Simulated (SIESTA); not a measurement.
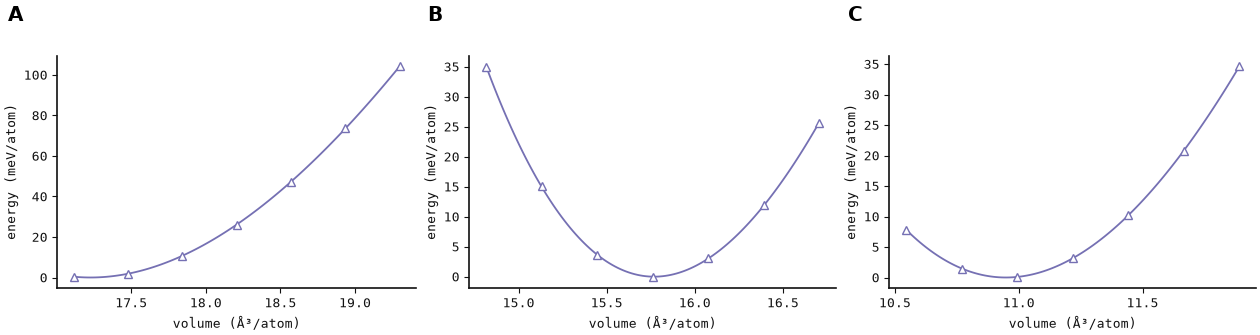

Each panel shows the energy against volume for one of these solids: Au, Im-3m (No. 229); CuAu₃, Pm-3m (No. 221); CuO, P4/mmm (No. 123).

Method: DFT in numerical atomic orbitals with pseudopotentials, no spin polarisation; energies at scaled volumes of the given cell, shape and fractions fixed, counted from the fit's minimum, third-order Birch-Murnaghan fit (SIESTA 5.4.2). Level: PBEsol.

Q: Which panel belongs to which solid?

A: A is Au (energy from 0 meV/atom to 104 meV/atom, V0 17.23 Å³/atom, B0 167 GPa); B is CuAu₃ (energy from −0.14 meV/atom to 35.02 meV/atom, V0 15.77 Å³/atom, B0 169 GPa); C is CuO (energy from 0.10 meV/atom to 34.65 meV/atom, V0 10.95 Å³/atom, B0 158 GPa).

For Au, limits of the calculation: mulliken charges mean little with such far-reaching orbitals; short basis over semicore shells; spin-orbit coupling left out, heavy elements.

For CuAu₃, limits of the calculation: mulliken charges mean little with such far-reaching orbitals; short basis over semicore shells; spin-orbit coupling left out, heavy elements.

For CuO, limits of the calculation: mulliken charges mean little with such far-reaching orbitals; short basis over semicore shells; the atomic fractions, and in a volume scan the shape, are frozen while scaling, which makes layered, chain and framework solids too stiff.

Cost: 3 timed runs behind this (PBEsol equation of state) took 1.9 to 31 min of wall time each, on one thread of various AMD EPYC, Arm Neoverse and Intel Xeon processors. The hosts were shared with other jobs.
